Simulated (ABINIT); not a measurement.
G0W0 calculation, with input and output: CO2 (part 1 of 3)

CO2 (6 atoms in the cell), computed with Kohn-Sham DFT of a periodic cell, PBEsol, PseudoDojo NC SR PBEsol v0.4.1 standard, G0W0, no spin polarisation (ABINIT 10.8.3).

The structure derives from a Materials Project entry.

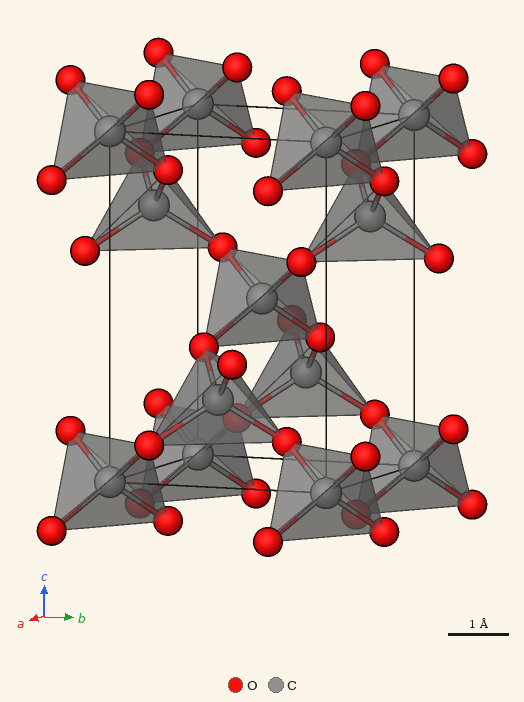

Fig. 1: The structure (polyhedral view of the cell 2 times as large as that of the calculation, set on its symmetry axes, seen slightly off an axis; polyhedra are completed across the faces of the cell). An atom can appear more than once, as a periodic image.

Key numbers:

```tsv
quantity	value
outcome	converged
space group (tolerance 0.01 Å)	I-42d (122)
electrons treated	32
quasiparticle gap	10.74 eV
gap on the k-point mesh	7.64 eV
hardware	4 threads of AMD EPYC (Zen 3), 16 GiB of memory available, shared host
```

Notes:

Further notes kept with the run: Slow version without MPI-IO support. Processors send data to master. Points of doubt noted for this run: bands and screening cutoff small; k mesh coarse for many body.

Input file:
```
# Datasets
ndtset 4

# Pseudopotentials
pp_dirpath "./"
pseudos "O.upf, C.upf"

# Structure
acell 3*1.0
rprim
    -3.7025180216     3.7025180216     5.6070327650
     3.7025180216    -3.7025180216     5.6070327650
     3.7025180216     3.7025180216    -5.6070327650
ntypat 2
znucl 8 6
natom 6
typat 1 1 1 1 2 2
chkprim 0
chksymtnons 0
tolsym 1.0e-6
xred
            7/8   0.9578506000   0.5828506000
            3/8   0.2921494000   0.4171494000
   0.0421494000            5/8   0.9171494000
   0.7078506000            1/8   0.0828506000
            0.0            0.0            0.0
            3/4            1/4            1/2

# Plane-wave basis
ecut 1142.878222 eV
ecutsm 0.5

# k points
kptopt 1
ngkpt 4 4 4
nshiftk 1
shiftk 0.0 0.0 0.0
istwfk *1

# Exchange and correlation
ixc -116133

# Bands and occupations
occopt 1

# SCF cycle
nstep 80
diemac 6.0

# Output
iomode 3
prteig 0
prtebands 0

# Dataset 1: ground state
nband1 16
tolvrs1 1.0e-12
prtden1 1
prtwf1 0

# Dataset 2: empty bands at fixed density
iscf2 -2
getden2 1
nband2 162
nbdbuf2 14
tolwfr2 1.0e-12
nstep2 120
prtden2 0

# Dataset 3: screening
optdriver3 3
getwfk3 2
nband3 148
ecuteps3 9.0
ecutwfn3 25.0
inclvkb3 2
ppmodel3 1
gwcomp3 1
gwencomp3 2.0

# Dataset 4: self-energy
optdriver4 4
getwfk4 2
nband4 148
ecuteps4 9.0
ecutsigx4 42.0
ecutwfn4 42.0
symsigma4 1
getscr4 3
ppmodel4 1
gw_qprange4 0
gwcomp4 1
gwencomp4 2.0
```

Launch command:
```bash
mpirun --bind-to none -np 4 abinit run.abi > log 2>&1
```

The program's output:
```
.Version 10.8.3 of ABINIT
 DATASET    1 : space group I-4 2 d (#122); Bravais tI (body-center tetrag.)
================================================================================
 Values of the parameters that define the memory need for DATASET  1.
     intxc =       0    ionmov =       0      iscf =       7    lmnmax =       5
     lnmax =       5     mgfft =      48  mpssoang =       3    mqgrid =    3001
     natom =       6  nloc_mem =       1    nspden =       1   nspinor =       1
    nsppol =       1      nsym =       8    n1xccc =    2501    ntypat =       2
    occopt =       1   xclevel =       2
       mpw =        4020          nfft =      110592          nkpt =          13
================================================================================
================================================================================

 DATASET    2 : space group I-4 2 d (#122); Bravais tI (body-center tetrag.)
================================================================================
 Values of the parameters that define the memory need for DATASET  2.
     intxc =       0    ionmov =       0      iscf =      -2    lmnmax =       5
     lnmax =       5     mgfft =      48  mpssoang =       3    mqgrid =    3001
     natom =       6  nloc_mem =       1    nspden =       1   nspinor =       1
    nsppol =       1      nsym =       8    n1xccc =    2501    ntypat =       2
    occopt =       1   xclevel =       2
       mpw =        4020          nfft =      110592          nkpt =          13
================================================================================
================================================================================

 DATASET    3 : space group I-4 2 d (#122); Bravais tI (body-center tetrag.)
================================================================================
 Values of the parameters that define the memory need for DATASET  3.
     intxc =       0    ionmov =       0      iscf =       7    lmnmax =       5
     lnmax =       5     mgfft =      36  mpssoang =       3    mqgrid =    3001
     natom =       6  nloc_mem =       1    nspden =       1   nspinor =       1
    nsppol =       1      nsym =       8    n1xccc =    2501    ntypat =       2
    occopt =       1   xclevel =       2
       mpw =        1868          nfft =       46656          nkpt =          13
================================================================================
================================================================================

 DATASET    4 : space group I-4 2 d (#122); Bravais tI (body-center tetrag.)
================================================================================
 Values of the parameters that define the memory need for DATASET  4.
     intxc =       0    ionmov =       0      iscf =       7    lmnmax =       5
     lnmax =       5     mgfft =      48  mpssoang =       3    mqgrid =    3001
     natom =       6  nloc_mem =       1    nspden =       1   nspinor =       1
    nsppol =       1      nsym =       8    n1xccc =    2501    ntypat =       2
    occopt =       1   xclevel =       2
       mpw =        4020          nfft =      110592          nkpt =          13
================================================================================
================================================================================

--------------------------------------------------------------------------------
------------- Echo of variables that govern the present computation ------------
--------------------------------------------------------------------------------
 -outvars: echo values of preprocessed input variables --------
            acell      1.0000000000E+00  1.0000000000E+00  1.0000000000E+00 Bohr
              amu      1.59994000E+01  1.20110000E+01
          chkprim           0
      chksymtnons           0
           diemac      6.00000000E+00
             ecut1     4.20000000E+01 Hartree
             ecut2     4.20000000E+01 Hartree
             ecut3     2.50000000E+01 Hartree
             ecut4     4.20000000E+01 Hartree
          ecuteps1     0.00000000E+00 Hartree
          ecuteps2     0.00000000E+00 Hartree
          ecuteps3     9.00000000E+00 Hartree
          ecuteps4     9.00000000E+00 Hartree
         ecutsigx1     0.00000000E+00 Hartree
         ecutsigx2     0.00000000E+00 Hartree
         ecutsigx3     0.00000000E+00 Hartree
         ecutsigx4     4.20000000E+01 Hartree
           ecutsm      5.00000000E-01 Hartree
          ecutwfn1     0.00000000E+00 Hartree
          ecutwfn2     0.00000000E+00 Hartree
          ecutwfn3     2.50000000E+01 Hartree
          ecutwfn4     4.20000000E+01 Hartree
           getden1          0
           getden2          1
           getden3          0
           getden4          0
           getscr1          0
           getscr2          0
           getscr3          0
           getscr4          3
           getwfk1          0
           getwfk2          0
           getwfk3          2
           getwfk4          2
           gwcomp1          0
           gwcomp2          0
           gwcomp3          1
           gwcomp4          1
             iscf1          7
             iscf2         -2
             iscf3          7
             iscf4          7
              ixc     -116133
           jdtset        1    2    3    4
         kptrlatt        4    0    0      0    4    0      0    0    4
          kptrlen      2.96201442E+01
            natom           6
            nband1         16
            nband2        162
            nband3        148
            nband4        148
           nbdbuf1          0
           nbdbuf2         14
           nbdbuf3          0
           nbdbuf4          0
           ndtset           4
            ngfft1         48      48      48
            ngfft2         48      48      48
            ngfft3         36      36      36
            ngfft4         48      48      48
             nkpt          13
           npweps1          0
           npweps2          0
           npweps3        379
           npweps4        379
          npwsigx1          0
          npwsigx2          0
          npwsigx3          0
          npwsigx4       3969
            nstep1         80
            nstep2        120
            nstep3         80
            nstep4         80
             nsym           8
           ntypat           2
        optdriver1          0
        optdriver2          0
        optdriver3          3
        optdriver4          4
           prtden1          1
           prtden2          0
           prtden3          1
           prtden4          1
        prtebands           0
           prteig           0
            prtwf1          0
            prtwf2          1
            prtwf3          1
            prtwf4          1
            rprim     -3.7025180216E+00  3.7025180216E+00  5.6070327650E+00
                       3.7025180216E+00 -3.7025180216E+00  5.6070327650E+00
                       3.7025180216E+00  3.7025180216E+00 -5.6070327650E+00
          spgroup         122
           tolsym      1.00000000E-06
           tolvrs1     1.00000000E-12
           tolvrs2     0.00000000E+00
           tolvrs3     0.00000000E+00
           tolvrs4     0.00000000E+00
           tolwfr1     0.00000000E+00
           tolwfr2     1.00000000E-12
           tolwfr3     0.00000000E+00
           tolwfr4     0.00000000E+00
            typat      1  1  1  1  2  2
           xangst      1.3043004784E+00  9.7964407933E-01  3.7088924475E+00
                       6.5498768029E-01  9.7964407933E-01  7.4177848950E-01
                       2.9389322380E+00  6.5498768029E-01 -7.4177848950E-01
                      -9.7964407933E-01  1.3043004784E+00  2.2253354685E+00
                       0.0000000000E+00  0.0000000000E+00  0.0000000000E+00
                       0.0000000000E+00  1.9592881587E+00  1.4835569790E+00
            xcart      2.4647706900E+00  1.8512590108E+00  7.0087909562E+00
                       1.2377473316E+00  1.8512590108E+00  1.4017581912E+00
                       5.5537770324E+00  1.2377473316E+00 -1.4017581913E+00
                      -1.8512590108E+00  2.4647706900E+00  4.2052745738E+00
                       0.0000000000E+00  0.0000000000E+00  0.0000000000E+00
                       0.0000000000E+00  3.7025180216E+00  2.8035163825E+00
             xred      8.7500000000E-01  9.5785060000E-01  5.8285060000E-01
                       3.7500000000E-01  2.9214940000E-01  4.1714940000E-01
                       4.2149400000E-02  6.2500000000E-01  9.1714940000E-01
                       7.0785060000E-01  1.2500000000E-01  8.2850600000E-02
                       0.0000000000E+00  0.0000000000E+00  0.0000000000E+00
                       7.5000000000E-01  2.5000000000E-01  5.0000000000E-01
            znucl        8.00000    6.00000

================================================================================

 chkinp: Checking input parameters for consistency, jdtset=   1.

 chkinp: Checking input parameters for consistency, jdtset=   2.

 chkinp: Checking input parameters for consistency, jdtset=   3.

 chkinp: Checking input parameters for consistency, jdtset=   4.

================================================================================
== DATASET  1 ==================================================================

--- !DatasetInfo
iteration_state: {dtset: 1, }
dimensions: {natom: 6, nkpt: 13, mband: 16, nsppol: 1, nspinor: 1, nspden: 1, mpw: 4020, }
cutoff_energies: {ecut:  42.0, pawecutdg:  -1.0, }
electrons: {nelect:   3.20000000E+01, charge:   0.00000000E+00, occopt:   1.00000000E+00, tsmear:   1.00000000E-02, }
meta: {optdriver: 0, ionmov: 0, optcell: 0, iscf: 7, paral_kgb: 0, }
...

 Real(R)+Recip(G) space primitive vectors, cartesian coordinates (Bohr,Bohr^-1):
 R(1)= -3.7025180  3.7025180  5.6070328  G(1)=  0.0000000  0.1350432  0.0891737
 R(2)=  3.7025180 -3.7025180  5.6070328  G(2)=  0.1350432  0.0000000  0.0891737
 R(3)=  3.7025180  3.7025180 -5.6070328  G(3)=  0.1350432  0.1350432  0.0000000
 Unit cell volume ucvol=  3.0745917E+02 bohr^3
 Angles (23,13,12)=  1.22287244E+02  1.22287244E+02  8.60820240E+01 degrees

 getcut: wavevector=  0.0000  0.0000  0.0000  ngfft=  48  48  48
         ecut(hartree)=     42.000   => boxcut(ratio)=   2.14489

--- Pseudopotential description ------------------------------------------------
- pspini: atom type   1  psp file is ./O.upf
   8.00000   6.00000  180301                  znucl, zion, pspdat
12 -116133 2 -1 936                           pspcod,pspxc,lmax,lloc,mmax
     nproj     2     2     1

- pspini: atom type   2  psp file is ./C.upf
   6.00000   4.00000  180301                  znucl, zion, pspdat
12 -116133 1 -1 1248                          pspcod,pspxc,lmax,lloc,mmax
     nproj     2     2     0

   1.07566687E+03                                ecore*ucvol(ha*bohr**3)
--------------------------------------------------------------------------------

================================================================================

--- !BeginCycle
iteration_state: {dtset: 1, }
solver: {iscf: 7, nstep: 80, nline: 4, wfoptalg: 0, }
tolerances: {tolvrs: 1.00E-12, }
...

     iter   Etot(hartree)      deltaE(h)  residm     vres2
 ETOT  1  -77.637843932667    -7.764E+01 2.459E-01 4.619E+02
 ETOT  2  -77.745108937590    -1.073E-01 7.868E-04 3.733E+02
 ETOT  3  -77.843327783911    -9.822E-02 6.875E-04 8.660E+00
 ETOT  4  -77.845037544559    -1.710E-03 5.069E-06 6.273E-01
 ETOT  5  -77.845144077791    -1.065E-04 1.080E-06 5.277E-02
 ETOT  6  -77.845151605325    -7.528E-06 5.100E-08 1.025E-03
 ETOT  7  -77.845151856390    -2.511E-07 1.904E-09 1.191E-04
 ETOT  8  -77.845151876141    -1.975E-08 9.023E-11 2.228E-06
 ETOT  9  -77.845151876437    -2.956E-10 2.895E-12 7.985E-09
 ETOT 10  -77.845151876437    -4.832E-13 2.457E-14 9.098E-10
 ETOT 11  -77.845151876437    -9.948E-14 1.374E-15 3.336E-11
 ETOT 12  -77.845151876439    -1.407E-12 4.107E-17 7.091E-13

 At SCF step   12       vres2   =  7.09E-13 < tolvrs=  1.00E-12 =>converged.
```
